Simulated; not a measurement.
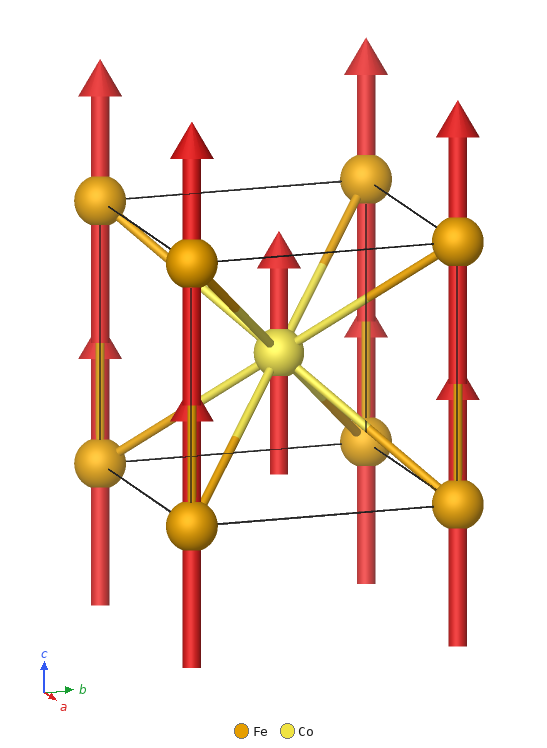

Ball-and-stick drawing of the structure, looking slightly off an axis. The lines enclose the simulation cell; boundary atoms appear with their images. Arrows are the site magnetic moments above 0.25 μB; longer means larger, and red and blue are up and down (without spin-orbit coupling the axis itself is arbitrary).

This is the state reached for FeCo. Results below were computed with DFT PBE, scalar-relativistic, plane waves, PAW; the settings were a cutoff energy of 420 eV, k-points on a 14×14×14 grid, Gaussian smearing of 0.1 eV, collinear spins.

**Read the magnetic state from the picture.**

Ferromagnetic (within this cell). Site moments: 1 Fe +2.8 μB and 1 Co +1.8 μB. The net spin moment of the whole cell is 4.6 μB.

The initial geometry was a structure listed in the Materials Project. It was relaxed with DFT PBE, scalar-relativistic, plane waves, PAW under a constraint or pressure on the cell, so some stress remains.

Cost: the PBE cell relaxation behind this (2 atoms in its input) took 1.9 min on one thread (processor not recorded). The program was a development build.
